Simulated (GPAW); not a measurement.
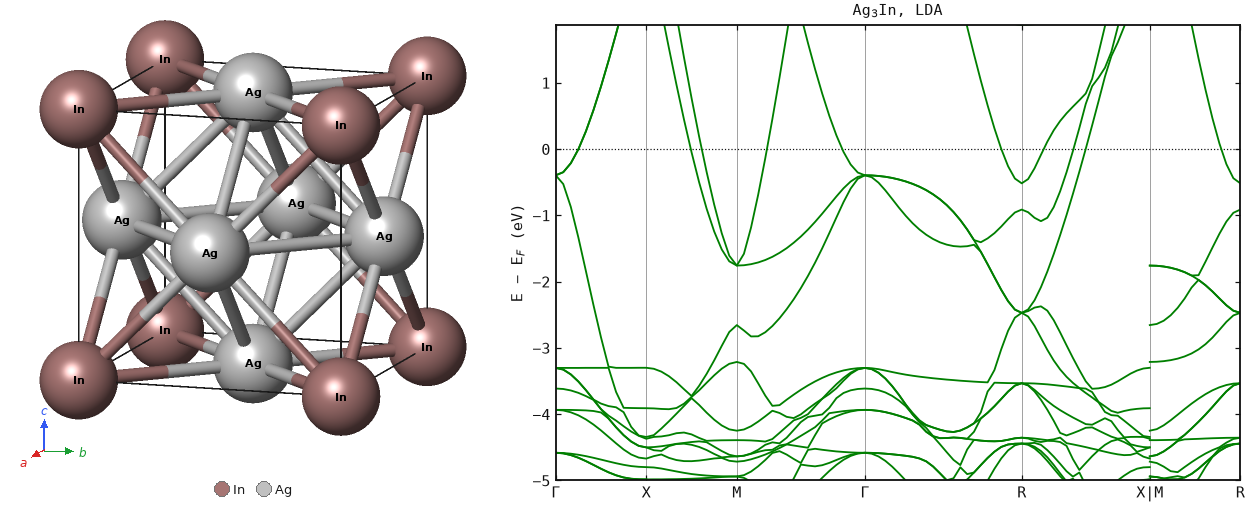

Band structure, beside the structure. Energies are counted from the Fermi level.

System: Ag₃In, space group Pm-3m (No. 221), 4 atoms in the cell; cubic a = 4.144 Å.

Method: LDA, the program's PAW data sets (release 1.2.1) made for this functional, no spin polarisation, no spin-orbit coupling, 5×5×5 k mesh, 600 eV cutoff, Fermi-Dirac smearing of 0.05 eV (GPAW).

Q: Metal, semiconductor or insulator?

A: A metal: 3 bands cross the Fermi level along this path.

Q: On which lines of the path do bands cross the Fermi level?

A: Bands cross the Fermi level on every line of the path.

Spin-orbit coupling is left out, which matters for In. The k mesh is thin for a metal, so its Fermi level is uncertain. The cell is at −5 GPa in this functional.

The LDA band structure behind this (4 atoms in its input) took 2.7 min of wall time on one thread of Arm Neoverse V2. The host was shared with other jobs, which can slow a run.
